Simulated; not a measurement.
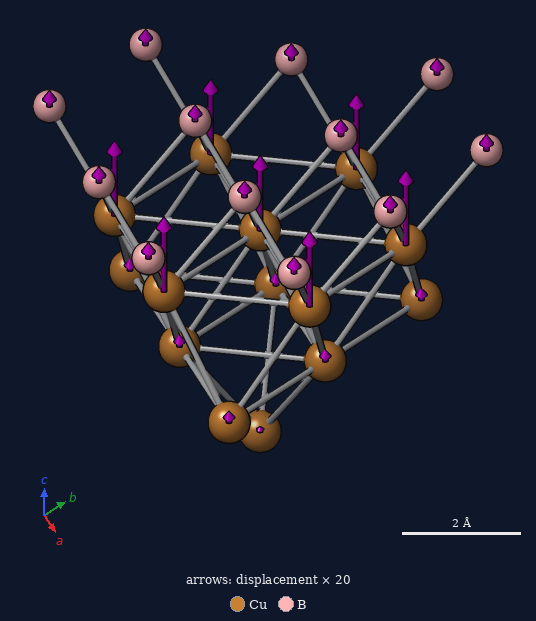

This is a constrained relaxation of a slab of composition Cu8B (cut from the P6_3/mmc phase). The starting structure is drawn; purple arrows show the displacements, 20 times their true length.

Style: ball-and-stick. Shown: the atoms within 4.2 Å of the atom that moves most (axes of the 2 × 3 repeat of the cell, outlined in the plane, without the vacuum), from a free direction.

Case: B put at a hollow Cu-Cu-Cu site. The slab is the (0 0 1) face of Cu with B on it. 4 atoms are held fixed.

All numbers below come from DFT PBEsol, scalar-relativistic, plane waves, PAW. Set-up: plane-wave cutoff 420 eV; k-point mesh 12 × 12 × 1; occupations gaussian; smearing width 0.1 eV; no spin polarisation; dipole correction; atoms relaxed in a fixed cell; force threshold 0.03 eV/Å; at most 70 steps.

Q: Atoms of which element are displaced furthest, and by how much?

A: Copper: up to 0.077 Å, against 0.017 Å for boron.

Q: Describe the change and its energy.

A: The atom that moves furthest is a Cu atom (0.077 Å along the normal (+c)). By element the largest moves are Cu 0.077 Å, B 0.017 Å. The cell doesn't change. Some distances before and after: Cu–Cu 2.509 → 2.562 Å, B–Cu 2.163 → 2.119 Å, Cu–Cu 2.508 → 2.514 Å. After 2 accepted moves (3 points after the start) the energy has fallen by 17.5 meV per cell of the calculation. Largest force component left free by the constraints: 0.54 eV/Å at the start, 0.017 eV/Å at the end. 1 step only repeated the SCF at the same geometry.

Limits of the set-up: the periodic images lie only 2.5 Å apart, so the values are limited by the cell's size.

The PBEsol relaxation behind this (9 atoms in its input) took 2.8 min of wall time on 2 threads of Intel Xeon at 2.5 GHz (Skylake/Cascade Lake), with a peak memory of 0.66 GiB. Command: `dft run input.yaml --threads 2 --pin off --max-ram 5120MiB --backend cpu --events-out ev --progress --plain --runs-dir out`. The host was shared, so the time is rough. The program was a development build.
